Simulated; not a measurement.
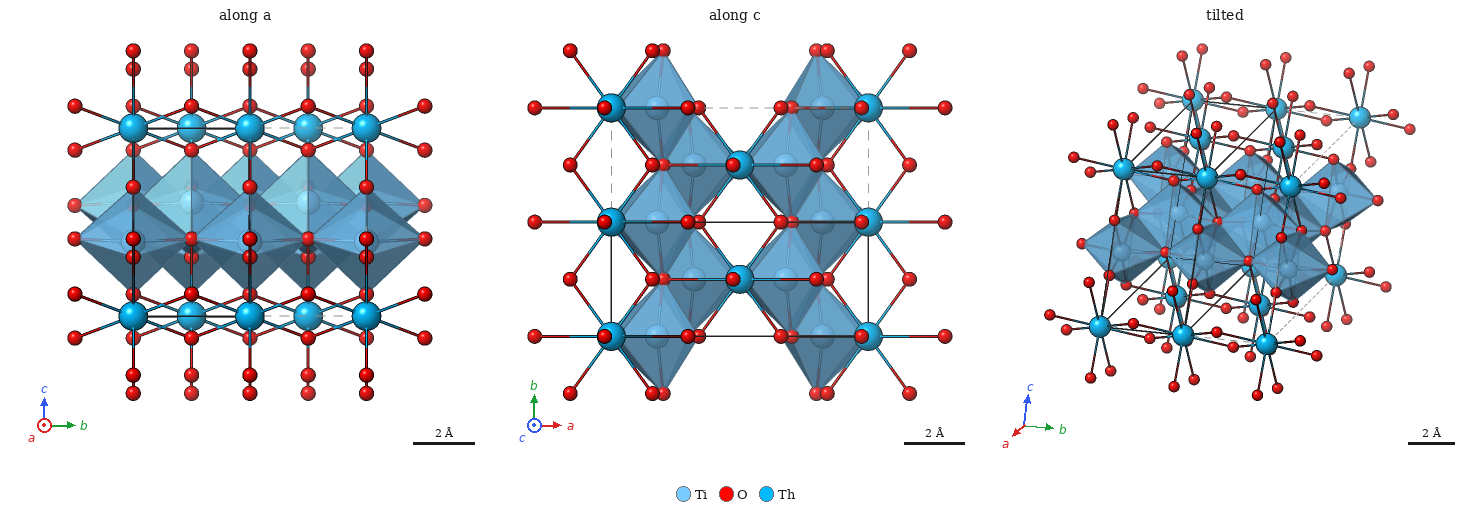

Structure drawing (polyhedral), viewed along the a axis, along the c axis and slightly off an axis. One conventional unit cell is drawn solid; the view covers 1×2×1 cells. A few atoms beyond the faces are included. Cell: a = 9.909 Å, b = 3.858 Å, c = 7.098 Å, α = 90.00°, β = 118.84°, γ = 90.00°.

Caption:

The compound is ThTi$_{2}$O$_{6}$. The lattice is base-centred monoclinic and the space group C2/m (No. 12). Content of the cell: 2 Th, 4 Ti, 12 O (Z = 2). Coordination numbers (contacts within bonding distance): Th 8, Ti 6 and O 3 to 4 (mean 3.3). Some metal-metal contacts may not be counted.

The picture shows a structure as deposited in the Crystallography Open Database, scaled to 102.7 % of the listed volume; the geometry isn't optimised. The program was used for an electronic-structure calculation on it.

At this level of theory the cell isn't at rest (forces up to 1.3 eV/Å), so its distances can differ from those at equilibrium, the more so the softer the solid.

Run time: the run behind this (9 atoms in its input) needed 87 s (wall time) on one thread (processor not recorded). The program was a development build.
